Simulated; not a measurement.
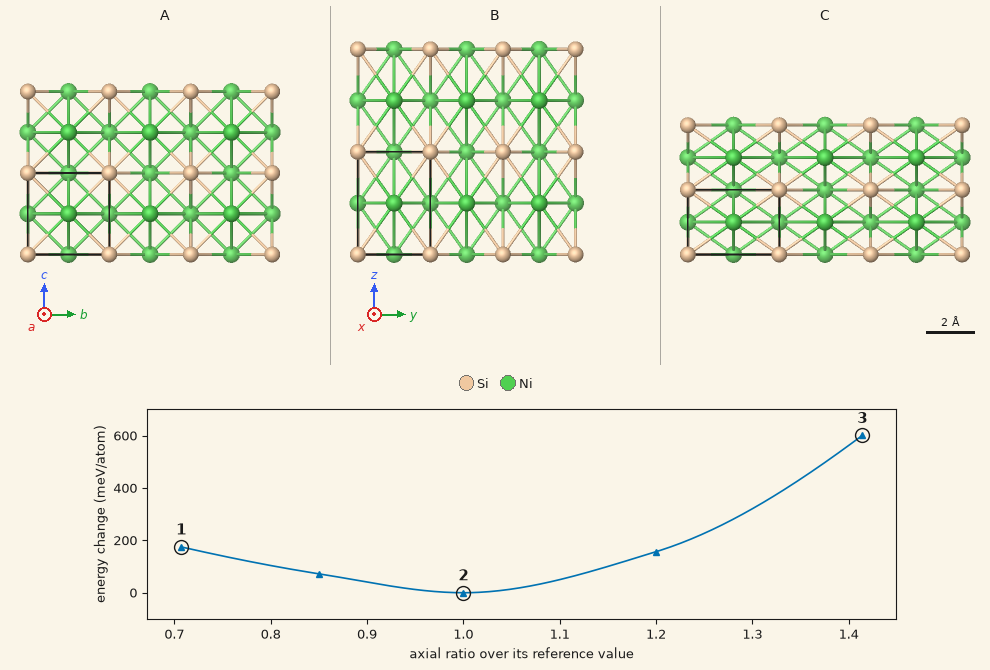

A scan of crystalline SiNi$_{3}$ (Pm-3m): the ratio of the cell's length along z to its lengths across, counted as 1 for the reference, is changed at fixed volume (a tetragonal or Bain path), with the atoms kept at their fractional coordinates. x, y and z are the Cartesian axes of the input. The frames are shuffled; the numbered points of the plot belong to them. The picture is a ball-and-stick view of the cell of the calculation, repeated 1 × 3 × 2 with one cell outlined, seen along the a axis.

Computed with DFT PBEsol, scalar-relativistic, plane waves, PAW. (plane-wave cutoff 420 eV; k-point mesh 16 × 16 × 16; occupations gaussian; smearing width 0.15 eV; no spin polarisation). Energies (free energies at the smearing named) are counted from the relaxed crystal.

Which frame belongs to which numbered point?

Answer. Point 1 is frame C (the relative ratio 0.707, 175 meV/atom); 2 is frame A (the relative ratio 1.00, 0 meV/atom); 3 is frame B (the relative ratio 1.414, 601 meV/atom). The lowest computed point lies at the relative ratio 1.00 (0 meV/atom). The end points stand at 175 meV/atom (0.707) and 601 meV/atom (1.414). The distortion takes the space group from Pm-3m to P4/mmm. At the relative ratio 1.414 the cell of the drawing goes a 3.461 → 3.084 Å, b 3.461 → 3.084 Å, c 3.461 → 4.360 Å.

Limits of the set-up: an element that often carries a moment was run without spin polarisation.

Time and hardware: 5 of the runs behind this (PBEsol single point; inputs of 4 atoms) took 15 to 47 s of wall time each (median 31 s), on one thread of Intel Xeon Platinum 8259CL (Skylake/Cascade Lake). Launch command: `dft run input.yaml --threads 1 --pin off --max-ram 2560MiB --backend cpu --events-out ev --progress --plain --runs-dir out`. The hosts were shared with other jobs. The program was a development build.
